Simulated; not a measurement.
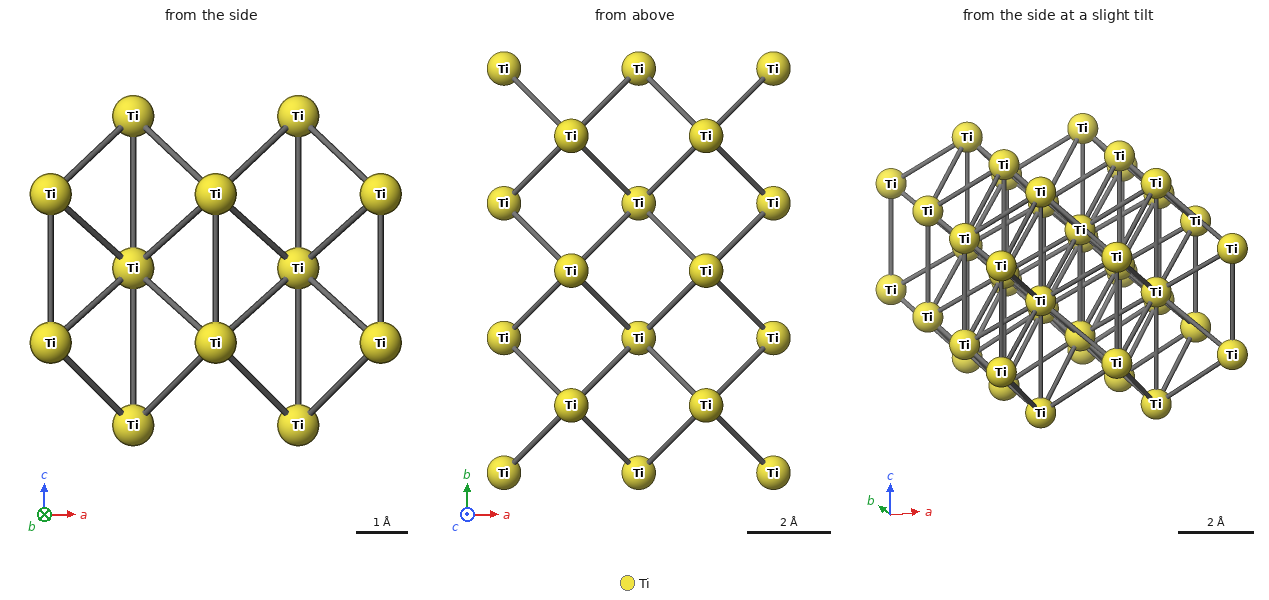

A ball-and-stick picture of a periodic slab, seen from the side, from above and from the side at a slight tilt. The surface normal points up in side views; the vacuum is left out. 2×3 cells are drawn in the plane, with atoms at the edges repeated.

The cell holds 5 Ti. The slab was cut from bulk Ti (Im-3m).

Estimate the thickness.

About 6 Å from the lowest to the highest atom.

What layers make up the slab, from top to bottom?

Five planes: Ti / Ti / Ti / Ti / Ti.

Name the surface by its Miller indices.

(1 0 0).

The numbers come from DFT r2SCAN, scalar-relativistic, plane waves, PAW, using a cutoff energy of 500 eV, a 9×9×1 sampling of the Brillouin zone, Gaussian smearing of 0.1 eV, no spin polarisation.

Work functions?

3.24 eV at the top and 3.21 eV at the bottom.

The cell started as a structure based on an entry of the Crystallography Open Database, from which, or from its relaxed cell, a slab was cut. The atoms were relaxed in a fixed cell with DFT r2SCAN, scalar-relativistic, plane waves, PAW, but for two held in place.

Run time: a run of the r2SCAN relaxation behind this (5 atoms in its input) took 86 s of wall time on 2 threads of Intel Xeon Platinum 8375C (Ice Lake), with a peak memory of 1 GiB. The host was shared, so the time is rough. The program was a development build.
